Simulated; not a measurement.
## Geometry relaxation, with input and output: Ni$_{2}$Si (part 1 of 2)

- system: Ni$_{2}$Si (Pnma, 12 atoms in the cell)
- method: DFT PBE, scalar-relativistic, plane waves, PAW, no spin polarisation

The structure derives from an entry of the Crystallography Open Database. It belongs to a series of runs on one base structure; here: volume × 0.97, shape and atoms relaxed. Figures and captions count atoms from 1; the log counts them from 0 in places.

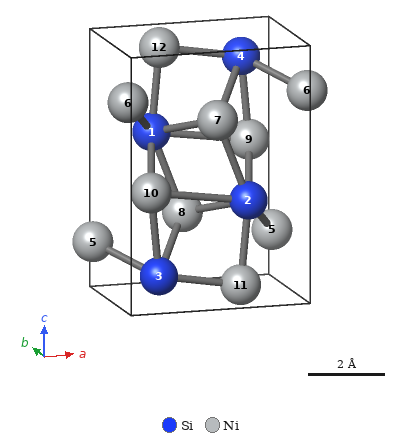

The structure as given in the input (ball-and-stick view of the cell of the calculation, seen slightly off an axis; atoms are numbered from 1 in the order of the input). An atom can appear more than once, as a periodic image.

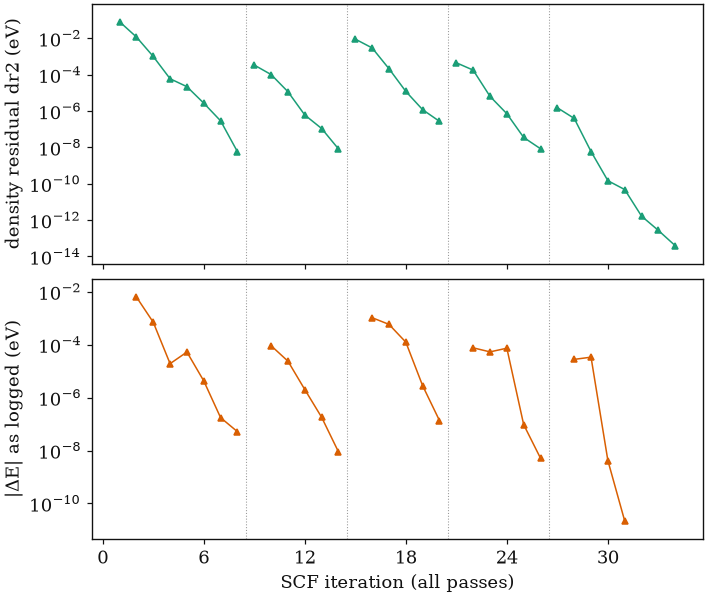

Convergence of the self-consistent field: density residual dr2 and size of the energy change against the SCF iteration. The dotted lines part the SCF passes of the relaxation: geometry steps, rejected trials and re-solves on a re-selected basis. The 5 passes take 6 to 8 iterations each, 34 in all.

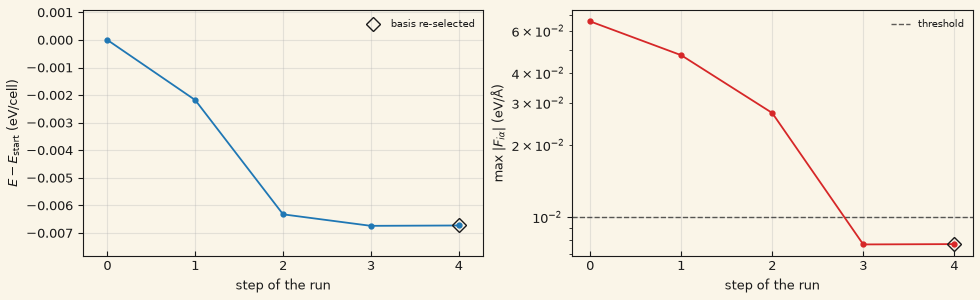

Progress of the relaxation, step by step (the first geometry is step 0 here and step 1 in the log).

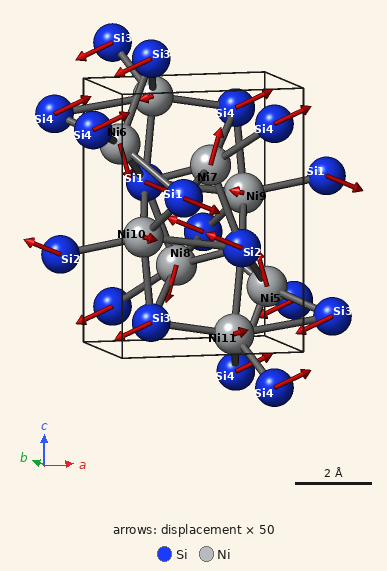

The starting structure with the displacements (without the part carried along by the change of the cell) as red arrows, magnified 50 times (ball-and-stick view of the cell of the calculation, with bonded neighbours outside it, seen slightly off an axis). After 3 geometry steps the energy has fallen by 6.7 meV per cell of the calculation. Largest force component: 0.066 eV/Å at the start, 0.0077 eV/Å at the end. The pressure goes from 6.68 to 6.14 GPa. The largest moves relative to the cell, 0.022 Å, are those of Si1, Si2, Si3 and Si4. By element the largest moves are Si 0.022 Å, Ni 0.021 Å. The drawn cell changes at constant volume: a 4.971 → 4.937 Å (−0.7 %), b 3.692 → 3.708 Å (+0.4 %), c 7.005 → 7.024 Å (+0.3 %). Among the contacts that change: Si1–Ni9 2.730 → 2.682 Å, Si1–Ni10 2.292 → 2.298 Å, Si1–Ni8 2.391 → 2.396 Å, Si1–Ni6 2.554 → 2.558 Å. The space group stays Pnma (No. 62). A last SCF at the same geometry on a re-selected plane-wave basis shifts the energy by +0.0 meV per cell of the calculation. (Atoms are counted from 1 in the order of the input.)

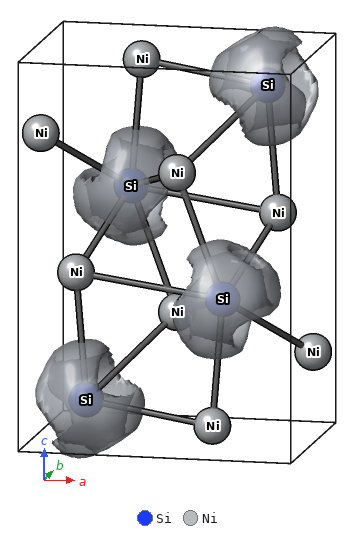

Isosurface of the ELF at 0.6 (grey), seen slightly off an axis. Only the valence region is drawn (cores and ρ < 0.01 e/Å³ removed). Sticks mark near contacts. The outline is the cell set on symmetry axes. Values along some short contacts: Si–Ni (2.30 Å): the ELF is about 0.45 at the midpoint. Si–Ni (2.40 Å): the ELF is about 0.45 at the midpoint. The plotted fields are those of the smooth pseudo-waves, so they aren't physical inside the PAW spheres.

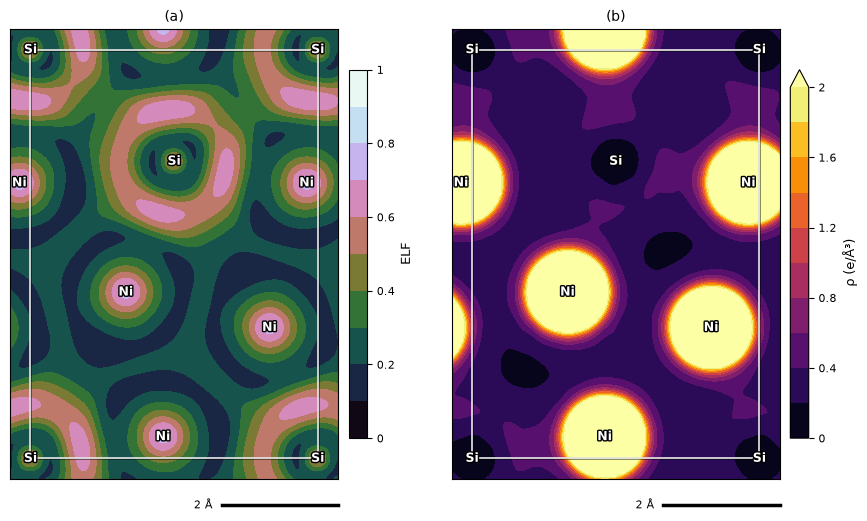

(a) ELF; (b) valence electron density on the (010) plane of the conventional cell. The section cuts through Si and Ni sites. Si–Ni (2.31 Å): ρ at the midpoint is about 0.47 e/Å³; the ELF is about 0.45 at the midpoint. Si–Ni (2.40 Å): ρ at the midpoint is about 0.41 e/Å³; the ELF is about 0.45 at the midpoint. Away from the nuclei the density in this plane falls to 0.17 e/Å³ at its lowest. The strong features right at Ni lie inside the PAW spheres (semicore, d or f shells) and say nothing about bonding.

The input and output of the run follow.

**Input**
```yaml
crystal:
  lattice:
    - [4.9713303595, 0.0, 0.0]
    - [0.0, 3.6922309586, 0.0]
    - [0.0, 0.0, 7.0050683218]
  atoms:
    - { symbol: Si, position: [0.2867796956, 0.75, 0.6147108564] }
    - { symbol: Si, position: [0.7132203044, 0.25, 0.3852891436] }
    - { symbol: Si, position: [0.2132203044, 0.25, 0.1147108564] }
    - { symbol: Si, position: [0.7867796956, 0.75, 0.8852891436] }
    - { symbol: Ni, position: [0.9593959786, 0.75, 0.2038409258] }
    - { symbol: Ni, position: [0.0406040214, 0.25, 0.7961590742] }
    - { symbol: Ni, position: [0.5406040214, 0.25, 0.7038409258] }
    - { symbol: Ni, position: [0.4593959786, 0.75, 0.2961590742] }
    - { symbol: Ni, position: [0.830579195, 0.75, 0.5603012869] }
    - { symbol: Ni, position: [0.169420805, 0.25, 0.4396987131] }
    - { symbol: Ni, position: [0.669420805, 0.25, 0.0603012869] }
    - { symbol: Ni, position: [0.330579195, 0.75, 0.9396987131] }
basis:
  ecutwfc: 420
kpoints:
  mp_grid: { grid: [8, 10, 6] }
hamiltonian:
  xc: pbe
scf:
  occupations: { method: gaussian, width: 0.1 }
output:
  forces: true
  stress: true
  eigenvalues: true
  write_density: true
  write_potential: true
  elf: true
  volumetric_format: npy
relax:
  adjacent_minimum: "off"
  f_tol: 0.01
  max_steps: 30
  cell: { stress_tol: 0.1, fix: [volume] }
```

Launch command:
```bash
dft run input.yaml --threads 2 --pin off --max-ram 5120MiB --backend cpu --events-out ev --progress --plain --runs-dir out
```

**Output**
```
Engine: dft, x86_64-unknown-linux-gnu
Pseudopotentials: kind: paw
Pseudopotential: Si, paw, valence charge 4, recommended cutoff 420 eV (normal), Si.paw
Pseudopotential: Ni, paw, valence charge 18, recommended cutoff 420 eV (normal), Ni.paw
Functional definition: PBE
  parameter kappa = 0.804
  parameter beta = 0.06672455060314922
  exchange = pbe_x(kappa = kappa, mu = beta*pi^2/3)
  correlation = pbe_c(beta = beta)
Crystal: 12 atoms, lattice volume = 128.580 Å³
Basis set: ecut = 420 eV, 2511 PW (Γ), exchange–correlation on 72×50×96 points (8 copies of the dense FFT grid, shifted against one another)
Bands: 96, of which v1, the nominal top of the filled ones, is band 80 counted from 1 (79 counted from 0)
Symmetry: 8 space group operations
Space group: Pnma (ITA 62), of the structure as read, at distance tolerance 5.0e-5 Å
k-points: 120 of 480
Non-local potential: Si, projectors of the file, l = 0: 2, l = 1: 2, l = 2: 2
Non-local potential: Ni, projectors of the file, l = 0: 3, l = 1: 2, l = 2: 3, l = 3: 1
PAW form: soft (Blöchl's): semilocal exchange-correlation on the pseudo side does not see the compensation charge
PAW one-centre angular grid: Si, 110 points (default); XC on 64 Gauss nodes
PAW one-centre angular grid: Ni, 590 points (default); XC on 64 Gauss nodes
Initial density: superposition of atomic densities (neutral atoms: chi_scale 0, normalization atom), corrected by the library's trained network
Initial wavefunctions: pseudopotential atomic-orbital guess
Functional: x = pbe(κ = 0.804, μ = 0.2195149727645171), c = pbe(β = 0.06672455060314922)
SCF iter   1: F=—  HF=-49267.512283 eV  |F-HF|=—  |Δ(HF+E_count)|=         —  Δρ=9.83e-3  dr2=8.23e-2  ethr=1.77e-3  ⟨swp⟩=5.1  Hψ=40539  notcnv=0  defer=73
preconditioner: auto → Kerker (q_TF=auto, 2.830 Å⁻¹)  [metal: Δε(μ)=0.013 eV  Ē_g=7.384 eV  σ=0.100 eV  W_gap=0.07  n_scr=52 (ndim 8)  ℏωp=32.1 eV  f_vac=0.000  D(μ)=5.81/eV (n_scr^D=52)]
SCF iter   2: F=—  HF=-49267.505978 eV  |F-HF|=—  |Δ(HF+E_count)|=   6.30e-3  Δρ=3.60e-3  dr2=1.19e-2  ethr=5.14e-5  ⟨swp⟩=2.0  Hψ=14190  notcnv=0  defer=279
SCF iter   3: F=—  HF=-49267.505278 eV  |F-HF|=—  |Δ(HF+E_count)|=   7.00e-4  Δρ=8.41e-4  dr2=1.01e-3  ethr=7.46e-6  ⟨swp⟩=1.3  Hψ=10759  notcnv=0  defer=279
SCF iter   4: F=—  HF=-49267.505259 eV  |F-HF|=—  |Δ(HF+E_count)|=   1.91e-5  Δρ=2.45e-4  dr2=6.00e-5  ethr=6.30e-7  ⟨swp⟩=2.5  Hψ=17201  notcnv=0  defer=279
SCF iter   5: F=—  HF=-49267.505206 eV  |F-HF|=—  |Δ(HF+E_count)|=   5.25e-5  Δρ=1.65e-4  dr2=2.20e-5  ethr=3.75e-8  ⟨swp⟩=2.0  Hψ=17470  notcnv=0  defer=279
SCF iter   6: F=—  HF=-49267.505202 eV  |F-HF|=—  |Δ(HF+E_count)|=   4.26e-6  Δρ=5.31e-5  dr2=2.73e-6  ethr=1.37e-8  ⟨swp⟩=2.0  Hψ=15419  notcnv=0  defer=279
SCF iter   7: F=—  HF=-49267.505202 eV  |F-HF|=—  |Δ(HF+E_count)|=   1.74e-7  Δρ=1.39e-5  dr2=2.90e-7  ethr=1.71e-9  ⟨swp⟩=2.4  Hψ=18328  notcnv=0  defer=279
SCF iter   8: F=-49267.505202 eV  HF=-49267.505202 eV  |F-HF|=5.89e-9  |Δ(HF+E_count)|=   5.15e-8  Δρ=2.33e-6  dr2=5.82e-9  ethr=6.25e-11  ⟨swp⟩=12.4  Hψ=82989  notcnv=0
SCF 1 converged in 8 iterations: F = -49267.505202 eV  dr2 = 5.82e-9
  greatest PAW one-centre occupation: 1.001 electrons in one spin orbital (limit 2), on the Ni atom at site 7 (counted from 0), in its partial waves of l = 1
relax step   1: F+E_penalty+E_count = -49267.50520193 eV  Δ(F+E_penalty+E_count) = +0.000e0 eV  max|allowed force component| = 6.581e-2 eV/Å  Δτ_max = 0.0000 Å  P = +6.678 GPa  Ω = 128.580 Å³  fix = [volume]  reactions: volume +6.678 GPa  (8 SCF iters, dr2 threshold 1.00e-7 eV, accepted)
Basis set: ecut = 420 eV, 2503 PW (Γ), exchange–correlation on 72×50×96 points (8 copies of the dense FFT grid, shifted against one another)
Initial density: handed on by an earlier stage of this run
Initial wavefunctions: those handed on with the density
iter 1 solved again at ethr=2.25e-7 eV; its pass at ethr=3.10e-3 eV (dr2=3.60e-4 eV) is discarded
SCF iter   1: F=—  HF=-49267.507498 eV  |F-HF|=—  |Δ(HF+E_count)|=         —  Δρ=5.30e-4  dr2=3.40e-4  ethr=2.25e-7  ⟨swp⟩=2.0  Hψ=44785  notcnv=0
preconditioner: auto → Kerker (q_TF=auto, 2.830 Å⁻¹)  [metal: Δε(μ)=0.016 eV  Ē_g=7.381 eV  σ=0.100 eV  W_gap=0.09  n_scr=52 (ndim 8)  ℏωp=32.1 eV  f_vac=0.000  D(μ)=6.02/eV (n_scr^D=52)]
SCF iter   2: F=—  HF=-49267.507407 eV  |F-HF|=—  |Δ(HF+E_count)|=   9.08e-5  Δρ=2.60e-4  dr2=1.02e-4  ethr=2.13e-7  ⟨swp⟩=1.0  Hψ=11520  notcnv=0
SCF iter   3: F=—  HF=-49267.507383 eV  |F-HF|=—  |Δ(HF+E_count)|=   2.37e-5  Δρ=8.66e-5  dr2=1.16e-5  ethr=6.40e-8  ⟨swp⟩=2.7  Hψ=19023  notcnv=0
SCF iter   4: F=—  HF=-49267.507381 eV  |F-HF|=—  |Δ(HF+E_count)|=   2.01e-6  Δρ=2.72e-5  dr2=6.08e-7  ethr=7.25e-9  ⟨swp⟩=2.5  Hψ=16595  notcnv=0
iter 5 did not close the SCF: its close was put off for the readings that it lacked (scf_convergence_deferred on its scf_iter line)
SCF iter   5: F=-49267.507381 eV  HF=-49267.507381 eV  |F-HF|=1.15e-7  |Δ(HF+E_count)|=   1.80e-7  Δρ=1.13e-5  dr2=1.10e-7  ethr=3.80e-10  ⟨swp⟩=2.1  Hψ=18368  notcnv=0
SCF iter   6: F=-49267.507381 eV  HF=-49267.507381 eV  |F-HF|=6.72e-9  |Δ(HF+E_count)|=   8.89e-9  Δρ=3.08e-6  dr2=8.29e-9  ethr=6.89e-11  ⟨swp⟩=6.0  Hψ=73375  notcnv=0
SCF 2 converged in 6 iterations: F = -49267.507381 eV  dr2 = 8.29e-9
  greatest PAW one-centre occupation: 1.001 electrons in one spin orbital (limit 2), on the Ni atom at site 5 (counted from 0), in its partial waves of l = 1
relax step   2: F+E_penalty+E_count = -49267.50738124 eV  Δ(F+E_penalty+E_count) = -2.179e-3 eV  max|allowed force component| = 4.754e-2 eV/Å  Δτ_max = 0.0041 Å  P = +6.580 GPa  Ω = 128.580 Å³  fix = [volume]  reactions: volume +6.580 GPa  (6 SCF iters, dr2 threshold 4.52e-7 eV, accepted)
iter 1 solved again at ethr=5.90e-6 eV; its pass at ethr=3.10e-3 eV (dr2=9.43e-3 eV) is discarded
SCF iter   1: F=—  HF=-49267.513276 eV  |F-HF|=—  |Δ(HF+E_count)|=         —  Δρ=2.75e-3  dr2=9.09e-3  ethr=5.90e-6  ⟨swp⟩=1.9  Hψ=54040  notcnv=0
preconditioner: auto → Kerker (q_TF=auto, 2.830 Å⁻¹)  [metal: Δε(μ)=0.006 eV  Ē_g=7.376 eV  σ=0.100 eV  W_gap=0.04  n_scr=52 (ndim 8)  ℏωp=32.1 eV  f_vac=0.000  D(μ)=6.32/eV (n_scr^D=56)]
SCF iter   2: F=—  HF=-49267.512234 eV  |F-HF|=—  |Δ(HF+E_count)|=   1.04e-3  Δρ=1.42e-3  dr2=2.98e-3  ethr=5.68e-6  ⟨swp⟩=1.0  Hψ=11520  notcnv=0
SCF iter   3: F=—  HF=-49267.511652 eV  |F-HF|=—  |Δ(HF+E_count)|=   5.82e-4  Δρ=3.54e-4  dr2=2.14e-4  ethr=1.87e-6  ⟨swp⟩=2.7  Hψ=18740  notcnv=0
SCF iter   4: F=—  HF=-49267.511527 eV  |F-HF|=—  |Δ(HF+E_count)|=   1.24e-4  Δρ=1.30e-4  dr2=1.21e-5  ethr=1.33e-7  ⟨swp⟩=2.1  Hψ=17935  notcnv=0
SCF iter   5: F=—  HF=-49267.511525 eV  |F-HF|=—  |Δ(HF+E_count)|=   2.80e-6  Δρ=3.97e-5  dr2=1.19e-6  ethr=7.59e-9  ⟨swp⟩=2.0  Hψ=17853  notcnv=0
SCF iter   6: F=-49267.511524 eV  HF=-49267.511524 eV  |F-HF|=2.62e-7  |Δ(HF+E_count)|=   1.35e-7  Δρ=1.63e-5  dr2=2.72e-7  ethr=1.74e-10  ⟨swp⟩=10.3  Hψ=90768  notcnv=0
SCF 3 converged in 6 iterations: F = -49267.511524 eV  dr2 = 2.72e-7
  Residual-converged pass: ⟨swp⟩=1.0  Hψ=12001  notcnv=0  max |occ|·‖R‖ = 7.0e-9 eV (tolerance 1.0e-8 eV)  dr2=2.72e-7  dr2_onsite=9.47e-8  max |Δocc| = 8.8e-11
relax step   3: F+E_penalty+E_count = -49267.51152423 eV  Δ(F+E_penalty+E_count) = -4.143e-3 eV  max|allowed force component| = 2.727e-2 eV/Å  Δτ_max = 0.0239 Å  P = +6.105 GPa  Ω = 128.580 Å³  fix = [volume]  reactions: volume +6.105 GPa  (6 SCF iters, dr2 threshold 2.79e-7 eV, accepted)
iter 1 solved again at ethr=2.93e-7 eV; its pass at ethr=3.10e-3 eV (dr2=4.68e-4 eV) is discarded
SCF iter   1: F=—  HF=-49267.512144 eV  |F-HF|=—  |Δ(HF+E_count)|=         —  Δρ=5.96e-4  dr2=4.55e-4  ethr=2.93e-7  ⟨swp⟩=2.1  Hψ=45598  notcnv=0
preconditioner: auto → Kerker (q_TF=auto, 2.830 Å⁻¹)  [metal: Δε(μ)=0.002 eV  Ē_g=7.373 eV  σ=0.100 eV  W_gap=0.01  n_scr=52 (ndim 8)  ℏωp=32.1 eV  f_vac=0.000  D(μ)=6.39/eV (n_scr^D=56)]
SCF iter   2: F=—  HF=-49267.512068 eV  |F-HF|=—  |Δ(HF+E_count)|=   7.57e-5  Δρ=3.35e-4  dr2=1.79e-4  ethr=2.85e-7  ⟨swp⟩=1.0  Hψ=11520  notcnv=0
SCF iter   3: F=—  HF=-49267.512015 eV  |F-HF|=—  |Δ(HF+E_count)|=   5.32e-5  Δρ=6.40e-5  dr2=6.45e-6  ethr=1.12e-7  ⟨swp⟩=2.1  Hψ=16494  notcnv=0
SCF iter   4: F=—  HF=-49267.511942 eV  |F-HF|=—  |Δ(HF+E_count)|=   7.33e-5  Δρ=2.95e-5  dr2=7.16e-7  ethr=4.03e-9  ⟨swp⟩=2.0  Hψ=17225  notcnv=0
iter 5 did not close the SCF: its close was put off for the readings that it lacked (scf_convergence_deferred on its scf_iter line)
SCF iter   5: F=-49267.511941 eV  HF=-49267.511941 eV  |F-HF|=2.16e-8  |Δ(HF+E_count)|=   9.48e-8  Δρ=6.25e-6  dr2=3.54e-8  ethr=4.47e-10  ⟨swp⟩=2.1  Hψ=20534  notcnv=0
SCF iter   6: F=-49267.511941 eV  HF=-49267.511941 eV  |F-HF|=7.87e-9  |Δ(HF+E_count)|=   5.11e-9  Δρ=3.15e-6  dr2=8.46e-9  ethr=2.21e-11  ⟨swp⟩=5.9  Hψ=72132  notcnv=0
SCF 4 converged in 6 iterations: F = -49267.511941 eV  dr2 = 8.46e-9
relax step   4: F+E_penalty+E_count = -49267.51194146 eV  Δ(F+E_penalty+E_count) = -4.172e-4 eV  max|allowed force component| = 7.702e-3 eV/Å  Δτ_max = 0.0054 Å  P = +6.135 GPa  Ω = 128.580 Å³  energy of the carried Pulay correction = +1.522e-17 eV  fix = [volume]  reactions: volume +6.135 GPa  (6 SCF iters, dr2 threshold 1.30e-7 eV, accepted)
Initial wavefunctions: pseudopotential atomic-orbital guess (no wavefunctions were taken with the density)
iter 1 solved again at ethr=3.49e-7 eV; its pass at ethr=3.10e-3 eV (dr2=5.58e-4 eV) is discarded
```

Time and hardware: a run of the PBE fixed-volume relaxation behind this (12 atoms in its input) took 8.1 min (wall time) on 2 threads of Intel Xeon at 2.5 GHz (Skylake/Cascade Lake), with a peak memory of 1.3 GiB. The host was shared, and the program was a development build.
